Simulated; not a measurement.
Input of the run:

```
crystal:
  lattice:
    - [2.839427007, 0.0, 0.0]
    - [0.0, 6.955147329, 0.0]
    - [0.0, 0.0, 25.6557356544]
  atoms:
    - { symbol: Al, position: [0.5, 0.6666666667, 0.2923322917] }
    - { symbol: Al, position: [0.0, 0.3333333333, 0.3242811699] }
    - { symbol: Al, position: [0.5, 0.0, 0.3562300481] }
    - { symbol: Al, position: [0.0, 0.6666666667, 0.3881789263] }
    - { symbol: Al, position: [0.5, 0.3333333333, 0.4201278045] }
    - { symbol: Al, position: [0.0, 0.0, 0.4520766827] }
    - { symbol: Al, position: [0.5, 0.6666666667, 0.4840255609] }
    - { symbol: Al, position: [0.0, 0.3333333333, 0.5159744391] }
    - { symbol: Al, position: [0.5, 0.0, 0.5479233173] }
    - { symbol: Al, position: [0.0, 0.6666666667, 0.5798721955] }
    - { symbol: Al, position: [0.5, 0.3333333333, 0.6118210737] }
    - { symbol: Al, position: [0.0, 0.0, 0.6437699519] }
    - { symbol: Al, position: [0.5, 0.6666666667, 0.6757188301] }
    - { symbol: Al, position: [0.0, 0.3333333333, 0.7076677083] }
basis:
  ecutwfc: 420
kpoints:
  mp_grid: { grid: [12, 5, 1] }
hamiltonian:
  xc: pbesol
scf:
  occupations: { method: gaussian, width: 0.1 }
output:
  forces: true
  stress: true
  eigenvalues: true
efield:
  axis: 3
  dipole_correction: true
  ramp_width: 0.04
```

Command:
```bash
dft run input.yaml --threads 1 --pin off --max-ram 2560MiB --backend cpu --events-out ev --progress --plain --runs-dir out
```

What does the potential across the slab give for the work function?

The work function is 4.22 eV, the same on both faces. The two vacuum levels agree, so the slab has no net dipole along its normal. The outermost atoms are 10.7 Å apart, which leaves 15.0 Å of vacuum in a cell 25.7 Å high.

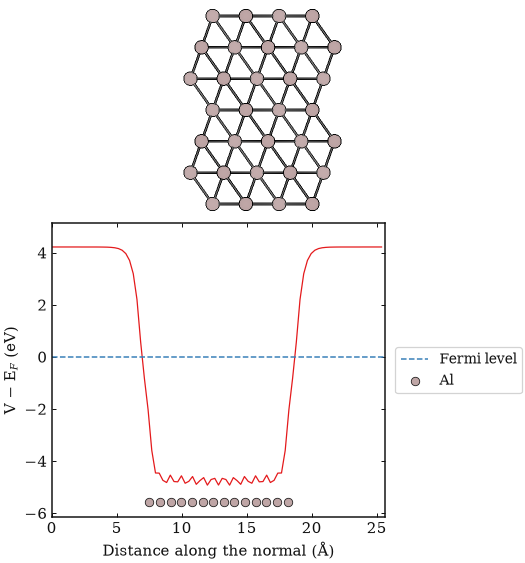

Plane-averaged electrostatic potential energy of an electron across the slab; circles at the bottom mark the heights of the atoms. The structure is drawn too.

The PBEsol single point behind this (14 atoms in its input) took 30 s of wall time on one thread of Arm Neoverse V2, with a peak memory of 0.63 GiB. The host was shared with other jobs. The program was a development build.
